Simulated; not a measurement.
System: InBi.

Space group P4/nmm; the calculation finds a residual pressure of about −2 GPa at this fixed cell. Spin-orbit coupling, left out here, splits and shifts the levels of such heavy elements, by tenths of an eV up to several eV.

```cif
data_structure
_symmetry_space_group_name_H-M 'P 1'
_symmetry_Int_Tables_number 1
_cell_length_a 4.9589
_cell_length_b 4.9589
_cell_length_c 4.8396
_cell_angle_alpha 90.000
_cell_angle_beta 90.000
_cell_angle_gamma 90.000
_cell_volume 119.01
loop_
_atom_site_label
_atom_site_type_symbol
_atom_site_fract_x
_atom_site_fract_y
_atom_site_fract_z
_atom_site_occupancy
In1 In 0.00000 0.00000 0.00000 1
In2 In 0.50000 0.50000 0.00000 1
Bi1 Bi 0.00000 0.50000 0.39180 1
Bi2 Bi 0.50000 0.00000 0.60820 1
```

Theory: DFT LDA, scalar-relativistic, plane waves, PAW.

Question: Which states lie at the band edges, or at the Fermi level if it is a metal?

Answer: The calculation finds no gap at the Fermi level.
The states at the Fermi level: Bi 6p (60 %), In 5p (25 %) and In 5s (10 %) by Löwdin projection on a minimal orbital set; in space Bi about 60 % and In about 40 %.

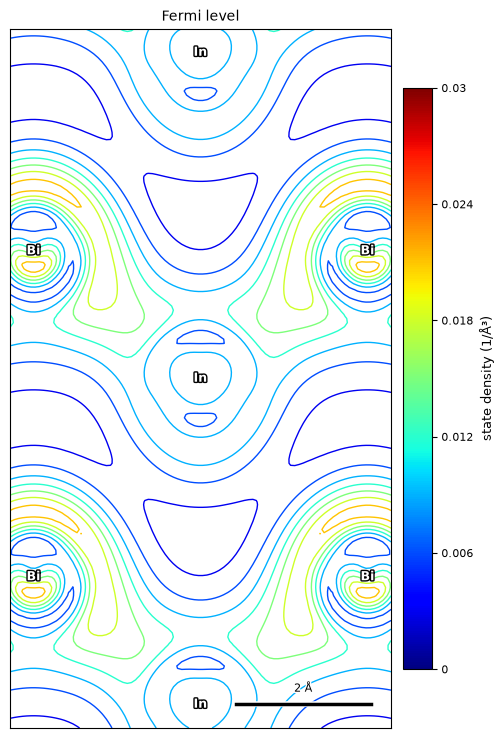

Computed densities of these states (window −0.25 to +0.25 eV about the Fermi level) on the (100) plane of the conventional cell.

In a PAW calculation such maps are meaningful between the atoms, not at the nuclei.

Of two timed runs behind this (inputs of 4 atoms), the shorter took 44 s of wall time and the longer 77 s, on one thread of Arm Neoverse N1. Launch command: `dft run input.yaml --threads 1 --pin off --max-ram 2560MiB --backend cpu --events-out ev --progress --plain --runs-dir out`. The hosts were shared, and the program was a development build.
